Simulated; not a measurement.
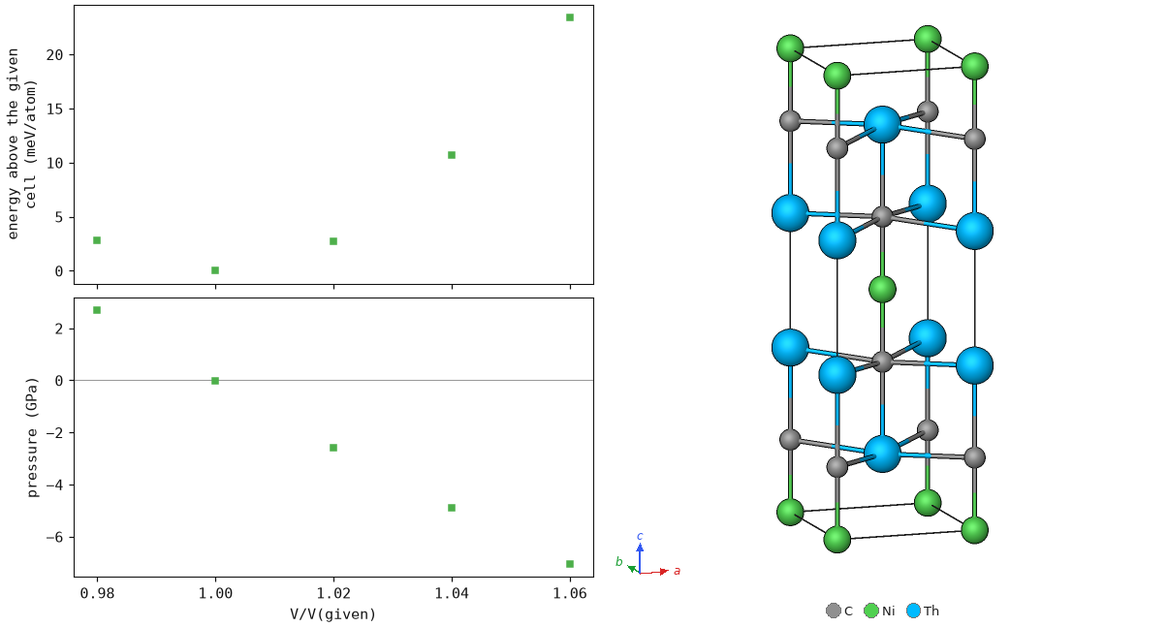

Method: plane-wave density functional theory, PAW datasets, Gaussian smearing 0.05 eV: equation of state, the given zero-pressure cell scaled in volume with shape and atoms relaxed (as far as symmetry leaves them free). Level: PBE with D3(BJ), collinear spin, no spin-orbit coupling. The state reached is without moments.

```json
{"setting": "exact exchange fraction", "value": "0"}
{"setting": "fraction rule", "value": "fixed"}
{"setting": "exchange screening", "value": "0 1/Å"}
{"setting": "wave cutoff", "value": "420 eV"}
{"setting": "k mesh", "value": "8×8×8"}
```

Cell as given: a = 6.643 Å, b = 6.643 Å, c = 6.643 Å, α = 147.31°, β = 147.31°, γ = 46.90°; 5 atoms.

Energy above the given cell and pressure against V/V(given) for Th₂NiC₂, space group I4/mmm (No. 139). The conventional cell is drawn beside the plot.

V(given) is 17.04 Å³/atom.

The energy above the given cell is 2.79 meV/atom at V/V(given) 0.98 and 23.45 meV/atom at 1.06; the lowest computed point is at V/V(given) 1.00 (0.00 meV/atom). The pressure falls from 2.69 GPa at V/V(given) 0.98 to −7.05 GPa at 1.06, and changes sign near 1.00. The bulk modulus is 131 GPa. The gap on the k mesh is 0 eV.

Note: no spin-orbit coupling, which matters for these elements; in some of the runs the starting moments died away.

Run times: 5 of the runs behind this (inputs of 5 atoms) needed 13 to 22 s of wall time each (median 20 s), on 8 threads of Arm Neoverse V2. Launch command: `dft run input.yaml --threads 8 --pin off --max-ram 12288MiB --backend cpu --events-out ev --progress --plain --runs-dir out`. The hosts were shared with other jobs. The program was a development build.
